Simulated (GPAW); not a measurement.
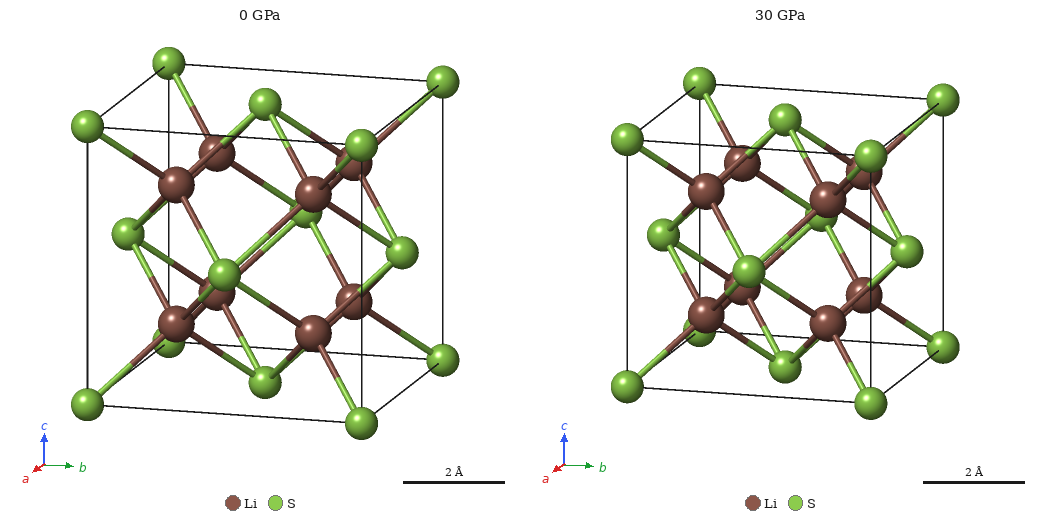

Li₂S, antifluorite, space group Fm-3m (No. 225), relaxed (cell and atoms) under a series of hydrostatic pressures; the conventional cell is drawn at the lowest and the highest, to one scale (sticks follow a distance rule). The start was a structure as deposited in the Crystallography Open Database.

Alike in all runs: GPAW 26.7.0; functional PBEsol; potentials PAW data sets generated in the run's folder for this functional; cutoff 800 eV; k mesh 8 × 8 × 8 on the run's cell of 3 atoms; occupations fermi-dirac, width 0.05 eV; no spin polarisation; no spin-orbit coupling.

| pressure (GPa) | volume (Å³/atom) | a (Å) | gap (eV) |
| --- | --- | --- | --- |
| 0.0 | 15.131 | 5.663 | 3.20 |
| 2.1 | 14.447 | 5.576 | 3.16 |
| 4.9 | 13.731 | 5.482 | 3.11 |
| 9.8 | 12.799 | 5.355 | 3.03 |
| 20.0 | ? | ? | ? |
| 29.8 | 10.618 | 5.032 | 2.70 |

Question: What equation of state do the given rows imply, and what volume does it predict for the missing row?

Answer: The fit gives V0 = 15.13 Å³/atom, B0 = 42 GPa and B0′ = 3.9, which puts the volume at 20.0 GPa at 11.48 Å³/atom. The run gave volume 11.478 Å³/atom; a 5.164 Å; gap 2.86 eV.

Question: How does the gap move over the whole range?

Answer: It narrows from 3.20 to 2.70 eV.

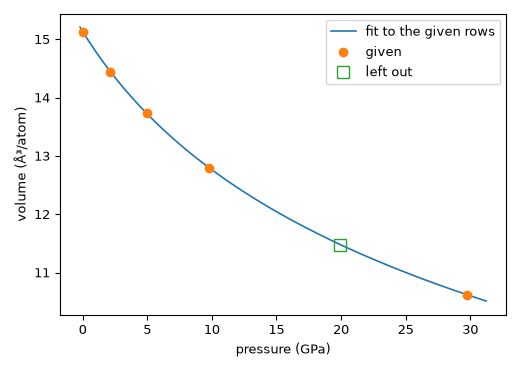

Volume against pressure, with the fit. The structure was kept in its own symmetry, so a change to another phase within this range wouldn't be seen. Gaps are the least found on the k-mesh, which can miss the band edges.

Caveat: later steps reuse the first step's grids; semilocal functionals give gaps below the measured ones.

Timing: 6 timed runs behind this (PBEsol cell relaxation; inputs of 3 atoms) took 42 to 62 s of wall time each (median 55 s), on one thread of Arm Neoverse V2. The hosts were shared with other jobs.
